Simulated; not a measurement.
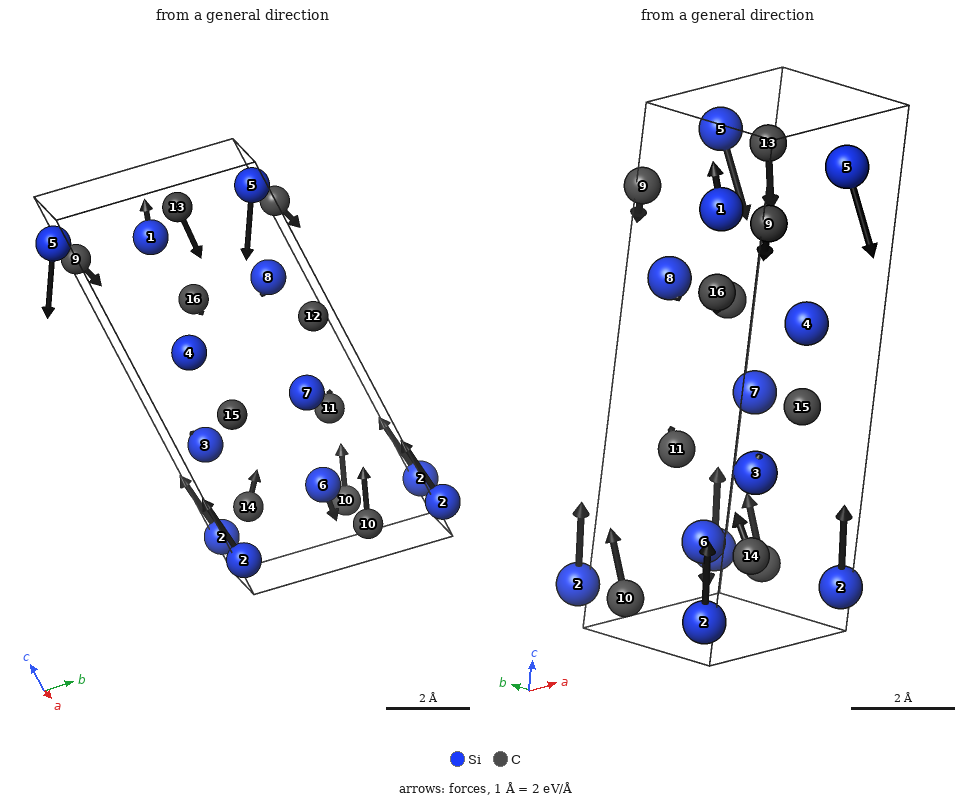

Crystal structure, spheres-only style, seen from two general directions. Thin lines show the simulation cell, with boundary atoms drawn in all their periodic places. The arrows are the computed forces on the atoms.

System: SiC. Run with DFT PBE, scalar-relativistic, plane waves, PAW and these settings: wavefunction cutoff 420 eV, 9×5×3 k-points, Gaussian smearing of 0.05 eV, no spin polarisation.

**Are the forces small enough to call this converged?**

No. The atoms still feel forces of up to about 2.9 eV/Å, far above a usual threshold of 0.01 to 0.03 eV/Å.

**Which atom feels the largest force?**

Si2 and Si5, about 2.9 eV/Å.

It derives from a structure as deposited in the Crystallography Open Database. The cell was then strained or its atoms displaced on purpose. A calculation with the program used it as input.

The PBE single point behind this (16 atoms in its input) needed 18 s (wall time) on 2 threads of Intel Xeon 6975P-C (Granite Rapids), with a peak memory of 0.71 GiB. The host was shared with other jobs. The program was a development build.
